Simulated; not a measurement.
**Mo9S16 (cell charge +1, with a compensating background) (cell with a defect): density, localisation and related maps**

```
CELL_PARAMETERS angstrom
3.14929 -5.45472 0.00000
-6.29857 0.00000 0.00000
0.00000 0.00000 -12.09385
ATOMIC_POSITIONS crystal
Mo 0.33983 0.16991 0.76785
Mo 0.83009 0.16991 0.76785
Mo 0.33333 0.66667 0.76695
Mo 0.83009 0.66017 0.76785
Mo 0.16995 0.33989 0.24753
Mo 0.66667 0.33333 0.24846
Mo 0.16995 0.83005 0.24753
Mo 0.66011 0.83005 0.24753
S 0.16710 0.33421 0.63846
S 0.66667 0.33333 0.63399
S 0.16710 0.83290 0.63846
S 0.66579 0.83290 0.63846
S 0.33366 0.16683 0.11933
S 0.83317 0.16683 0.11933
S 0.33333 0.66667 0.11702
S 0.83317 0.66634 0.11933
S 0.16683 0.33366 0.89608
S 0.66667 0.33333 0.89830
S 0.16683 0.83317 0.89608
S 0.66634 0.83317 0.89608
S 0.33412 0.16706 0.37690
S 0.83294 0.16706 0.37690
S 0.33333 0.66667 0.38141
S 0.83294 0.66588 0.37690
Mo 0.00000 0.00000 0.50775
```

Spin-polarised.

These are results of an electronic-structure code, DFT PBE+D3(BJ), scalar-relativistic, plane waves, PAW, not measurements.

In a PAW calculation such maps are meaningful between the atoms, not at the nuclei.

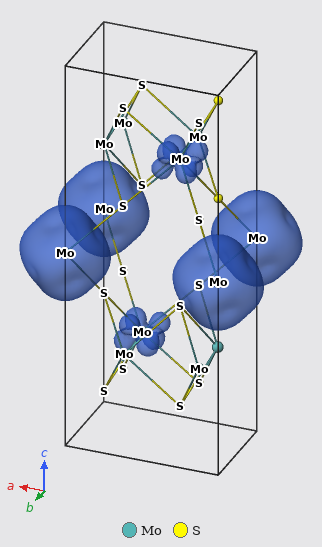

Figure 1. Isosurfaces of the spin density at +0.04 (blue) and −0.04 e/Å³ (red), seen at an oblique angle. Sticks mark near contacts.

**Which atoms carry the moments, and with what signs?**

The largest spin moments sit on Mo: +1.5 μB in one cell of 25 atoms, with smaller moments on other sites: Mo (up to +0.13 μB): with much of the spin spread outside that site. The cell of the calculation (25 atoms) carries 2.8 μB of net spin moment. Only one sign reaches the isovalue.

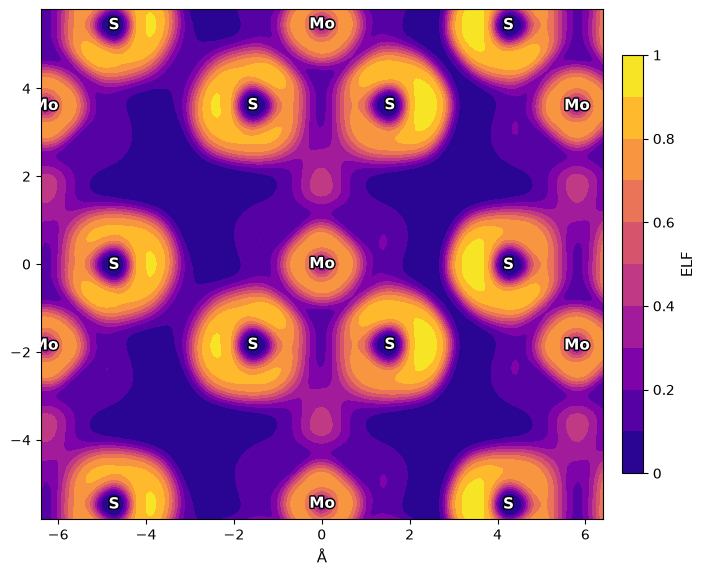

Figure 2. Electron localisation function on the (110) plane of the calculation cell.

**Describe what can be read from this map.**

The section cuts through Mo and S sites.
Mo–S (2.40 Å): the ELF peaks at about 0.85 in the valence shell of S, 0.8 Å from its nucleus, and is about 0.45 at the midpoint.
The features right at Mo lie inside the PAW spheres, where the map follows smoothed inner orbitals and isn't to be read closely.

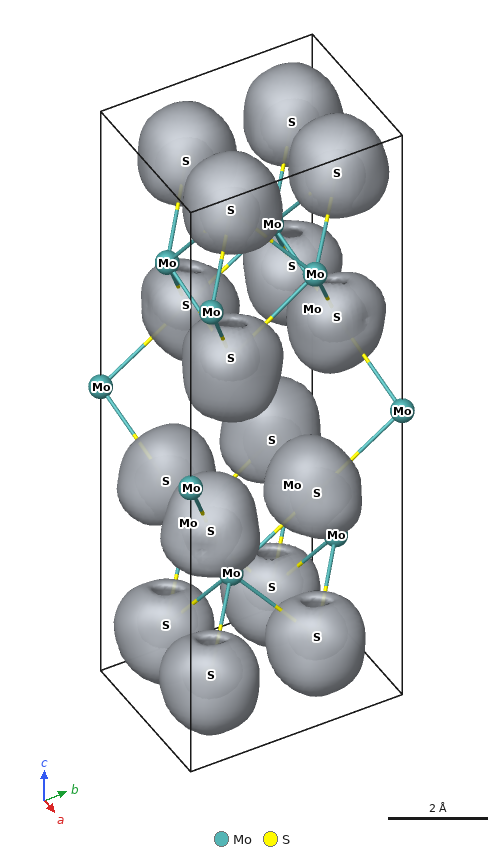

Figure 3. Isosurface of the ELF at 0.75 (grey), seen at an oblique angle. Only the valence region is drawn (cores and ρ < 0.01 e/Å³ removed). Sticks mark near contacts.

**Identify the bonds, lone pairs and shells in this picture.**

The surface consists of 16 regions wrapped around S (the valence shell of each), counted in one cell of 25 atoms. Regions shared between cells count once. Along the contacts the grid gives the following. Mo–S (2.38 Å): the ELF peaks at about 0.85 in the valence shell of S, 0.8 Å from its nucleus, and is about 0.45 at the midpoint.

**Does the calculation give a band gap?**

It is metallic or semimetallic at this level of theory: no gap opens.

Run time: the PBE+D3(BJ) relaxation behind this (25 atoms in its input) took 6.1 min of wall time on 4 threads of Arm Neoverse V2, with a peak memory of 1.6 GiB. Launch command: `dft run input.yaml --threads 4 --pin off --max-ram 10240MiB --backend cpu --events-out ev --progress --plain --runs-dir out`. The host was shared with other jobs. The program was a development build.
